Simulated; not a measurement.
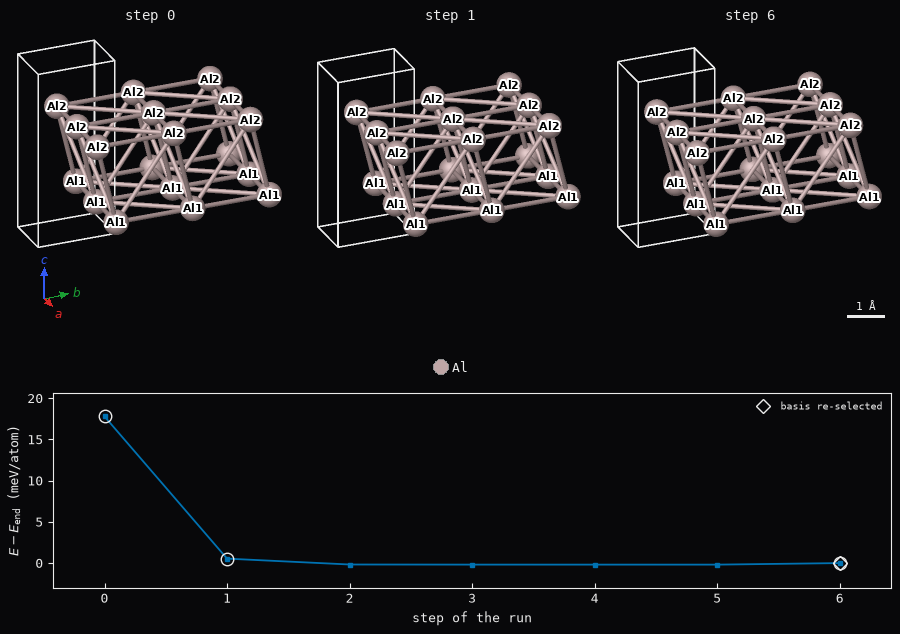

Frames of a relaxation of a crystal of Al (set up in P6_3/mmc), marked on the history of the run. A ball-and-stick model of the cell of the calculation, repeated 3 × 3 × 1 with one cell outlined, seen slightly off an axis.

The run lets cell and atoms move.

The calculation used an electronic-structure code, Kohn-Sham DFT of a periodic cell, PBE with D3(BJ), built-in PAW.

The input:
```yaml
crystal:
  lattice:
    - [2.8124553515, 0.0, 0.0]
    - [-1.4062276757, 2.4356577814, 0.0]
    - [0.0, 0.0, 4.86685]
  atoms:
    - { symbol: Al, position: [0.3333333333, 0.6666666667, 0.25] }
    - { symbol: Al, position: [0.6666666667, 0.3333333333, 0.75] }
hamiltonian:
  xc: pbe
  pseudopotentials: { kind: paw }
  dispersion: d3bj
kpoints:
  mp_grid: { grid: [11, 11, 6] }
scf:
  occupations: { method: fermi_dirac, width: 0.05 }
output:
  forces: true
  stress: true
  eigenvalues: true
relax:
  f_tol: 0.01
  max_steps: 40
  cell: { stress_tol: 0.05 }
```

Run as
```bash
dft run input.yaml --threads 2 --pin off --max-ram 5632MiB --backend cpu --events-out ev --progress --plain --runs-dir out
```

Question: Describe the path.

Answer: The atoms keep their places relative to the cell (all moves are under 0.005 Å). Cell: a = b unchanged at 2.812 Å, c 4.867 → 4.650 Å (−4.5 %). Volume −4.4 %. Near-neighbour distances that change, for instance: Al1–Al2 2.925 → 2.836 Å. The space group stays P6_3/mmc (No. 194). After 5 accepted moves (6 points after the start) the energy has fallen by 17.8 meV per atom. All forces vanish by symmetry, so only the cell relaxes. Pressure: −3.16 GPa at the start and −0.02 GPa at the end. The SCF was repeated once at an unchanged geometry on a basis and grid sized afresh for the cell, which shifted the energy by 0.2 meV per atom at most. The run took 3.4 s on 2 threads of Arm Neoverse V2 (shared host), peak memory 0.28 GiB. Energy changes below include the shifts from bases selected anew. From step 0 to 1: volume −5.8 %, energy −17.3 meV per atom. From step 1 to 6: volume +1.4 %, energy −0.5 meV per atom.

```tsv
step	E − E(0), meV/atom	pressure, GPa	volume, Å³/atom	note
0	0.00	-3.16	16.669	
1	-17.25	1.21	15.709	
2	-17.96	-0.10	15.946	
3	-17.98	0.00	15.927	
4	-17.98	0.00	15.928	
5	-17.98	0.00	15.928	
6	-17.79	-0.02	15.928	same geometry, new basis
```
